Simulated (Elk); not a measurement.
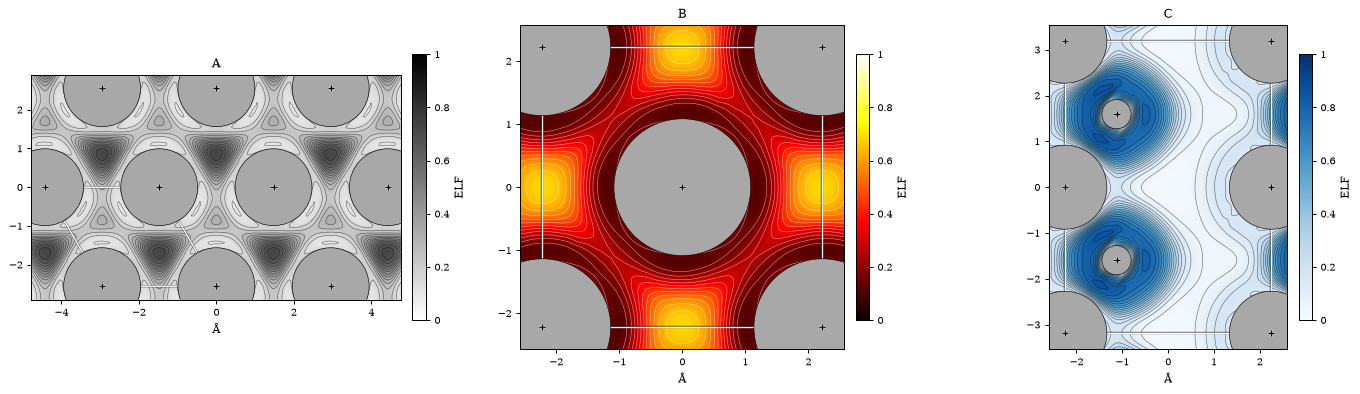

The ELF of 3 systems, each on a plane through atoms (crosses mark nuclei in the plane; grey discs cover the cores).

These are results of Kohn-Sham DFT of a periodic cell, PBEsol, APW+lo converged (Elk), not measurements.

System 1: Hf, the (010) plane of the conventional cell. Space group Fm-3m.

```cif
data_structure
_symmetry_space_group_name_H-M 'P 1'
_symmetry_Int_Tables_number 1
_cell_length_a 4.4400
_cell_length_b 4.4400
_cell_length_c 4.4400
_cell_angle_alpha 90.000
_cell_angle_beta 90.000
_cell_angle_gamma 90.000
_cell_volume 87.53
loop_
_atom_site_label
_atom_site_type_symbol
_atom_site_fract_x
_atom_site_fract_y
_atom_site_fract_z
_atom_site_occupancy
Hf1 Hf 0.00000 0.00000 0.00000 1
Hf2 Hf 0.50000 0.50000 0.00000 1
Hf3 Hf 0.50000 0.00000 0.50000 1
Hf4 Hf 0.00000 0.50000 0.50000 1
```

System 2: GaN, the (110) plane of the conventional cell. Space group F-43m; a cell that goes back to a database of computed crystals (as listed there, or changed since), not necessarily the ambient phase.

System 3: Ti, the (001) plane of the conventional cell. Space group P6₃/mmc.

```xyz
2
Lattice="2.9500 0.0000 0.0000 -1.4750 2.5548 0.0000 0.0000 0.0000 4.6800" Properties=species:S:1:pos:R:3 pbc="T T T"
Ti    1.4750    0.8516    3.5100
Ti    0.0000    1.7032    1.1700
```

> Which map belongs to which system?

Panel A is system 3, Ti: the plane holds Ti. Ti–Ti (2.95 Å): the ELF is about 0.25 at the midpoint: no shared electron pair shows on this line. Panel B is system 1, Hf: the plane holds Hf. Hf–Hf (3.14 Å): the ELF is about 0.25 at the midpoint: no shared electron pair shows on this line. Panel C is system 2, GaN: the plane holds Ga and N. Ga–N (1.95 Å): the ELF peaks at about 0.85 in the valence shell of N, 0.6 Å from its nucleus, and is about 0.40 at the midpoint.

Run times: 3 timed runs behind this (PBEsol single point) took 20 s to 2.1 min of wall time each, on 2 to 4 threads of various AMD EPYC, Arm Neoverse and Intel Xeon processors. Launch command of the longest: `OMP_NUM_THREADS=4 elk`. The hosts were shared with other jobs, which can slow a run.
